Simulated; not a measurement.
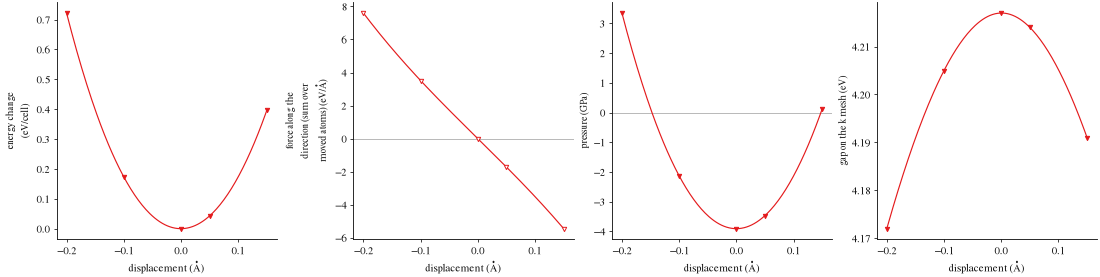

Energy change, force along the direction (sum over moved atoms), pressure and gap on the k mesh against displacement for Al₂O₃, space group R3m (No. 160).

The energy rises on both sides of the starting structure, which is therefore the lowest of these points. The energy change is 0.7217 eV/cell at displacement −0.20 Å and 0.3965 eV/cell at 0.15 Å; the lowest computed point is at displacement 0.00 Å (0.0000 eV/cell). The force along the direction (sum over moved atoms) falls from 7.6 eV/Å at displacement −0.20 Å to −5.4 eV/Å at 0.15 Å, and changes sign near 0.00 Å. The pressure goes from 3.351 GPa at displacement −0.20 Å to 0.125 GPa at 0.15 Å, not monotonically, with a low of −3.913 GPa at 0.00 Å, and changes sign near −0.14 Å and 0.15 Å. The gap on the k mesh stays open and runs from 4.172 eV at displacement −0.20 Å to 4.191 eV at 0.15 Å, with its largest value, 4.217 eV, at 0.00 Å.

Computed with an electronic-structure code: all atoms of one element of a crystal moved along a line, all else fixed, by plane-wave density functional theory with PAW datasets, free energies less that of the undisturbed cell, pressure positive in compression; scalar-relativistic. Level: LDA, no spin polarisation.

- wave cutoff: 420 eV
- k mesh: 9×9×9
- occupations: Gaussian
- smearing width: 0.05 eV
- k shift: (0, 0, 0) (mesh steps)
- start: as given
- moved element: Al
- direction: (1, 0, 0) (Cartesian unit vector)

The given structure:
```
CELL_PARAMETERS angstrom
1.50084 0.86651 5.76671
-1.50084 0.86651 5.76671
0.00000 -1.73302 5.76671
ATOMIC_POSITIONS crystal
Al 0.80706 0.80706 0.80706
Al 0.30674 0.30674 0.30674
O 0.97183 0.97183 0.97183
O 0.41788 0.41788 0.41788
O 0.19349 0.19349 0.19349
```

Note: odd k mesh can miss points on the zone edge; reference crystal is not relaxed.

Cost: 5 of the runs behind this (LDA single point; inputs of 5 atoms) needed 23 to 26 s of wall time each (median 26 s), on one thread of Intel Xeon at 2.5 GHz (Skylake/Cascade Lake), where recorded. Some hosts were shared with other jobs. The program was a development build.
